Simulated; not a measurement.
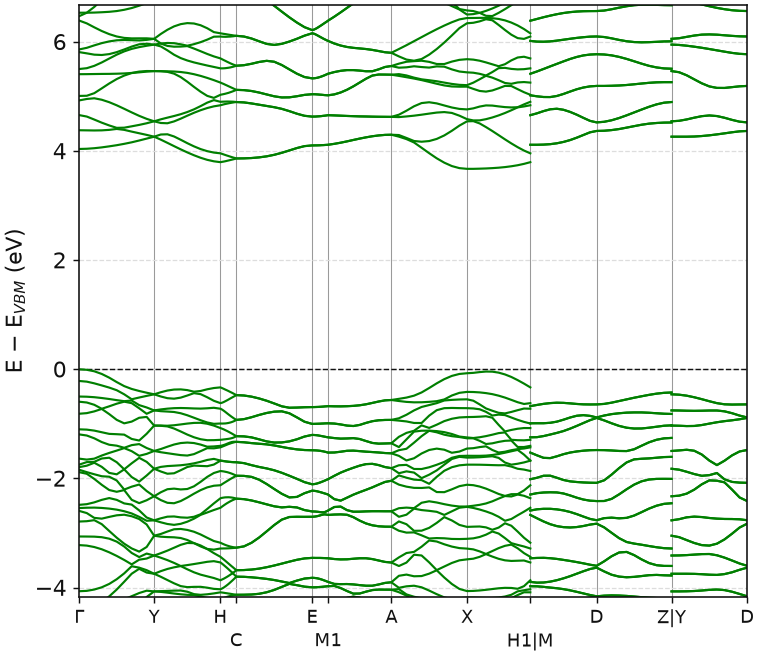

Band structure. Energies are counted from the top of the valence band.

> Which system does the plot belong to?
A. monoclinic ZrO2, space group P2_1/c, 12 atoms in the cell (a = 5.15 Å, b = 5.20 Å, c = 5.32 Å, α = 90.00°, β = 99.16°, γ = 90.00°); PBE
B. rocksalt ZrS, space group Fm-3m, 2 atoms in the primitive cell (cubic a = 5.250 Å); r2SCAN
C. CdI2-type SnS2, space group P-3m1, 3 atoms in the cell, relaxed with r2SCAN+rVV10 (a = 3.661 Å, c = 5.962 Å (hexagonal axes)); PBE

A. A wide-gap semiconductor or insulator. The gap along this path is 3.67 eV, from the valence-band top at Γ to the conduction-band bottom at X; the smallest direct gap, between X and H1, is only slightly larger at 3.72 eV. At X the top valence band lies only 0.07 eV lower. The top valence level at Γ is a single band, not degenerate (spin aside). The top valence band spans 0.7 eV and the lowest conduction band 0.8 eV.

PBE, built-in PAW, no spin polarisation, no spin-orbit coupling, 5×5×5 k mesh, 420 eV cutoff, Fermi-Dirac smearing of 0.05 eV.

LDA, GGA and most meta-GGA functionals understate gaps. The cell is at 5 GPa in this functional. In reduced coordinates of the cell that was run, Y is (0, 0, 0.5), H is (−0.434, 0, 0.571), C is (−0.5, 0, 0.5), E is (−0.5, 0.5, 0.5), M1 is (−0.566, 0.5, 0.429), A is (−0.5, 0.5, 0), X is (−0.5, 0, 0), H1 is (−0.566, 0, 0.429), M is (−0.434, 0.5, 0.571), D is (0, 0.5, 0.5) and Z is (0, 0.5, 0).

Wall time of the runs: r2SCAN band structure (2 atoms), 2.8 s on 2 threads of Intel Xeon Platinum 8375C (Ice Lake); PBE band structure (2 runs, 3 to 12 atoms), 2.1 to 50 s each on 2 to 4 threads of Arm Neoverse V1. Launch command of the longest: `dft run input.yaml --threads 2 --pin off --max-ram 5120MiB --backend cpu --events-out ev --progress --plain --runs-dir out`. This isn't a like-for-like benchmark. The hosts were shared, and the program was a development build.
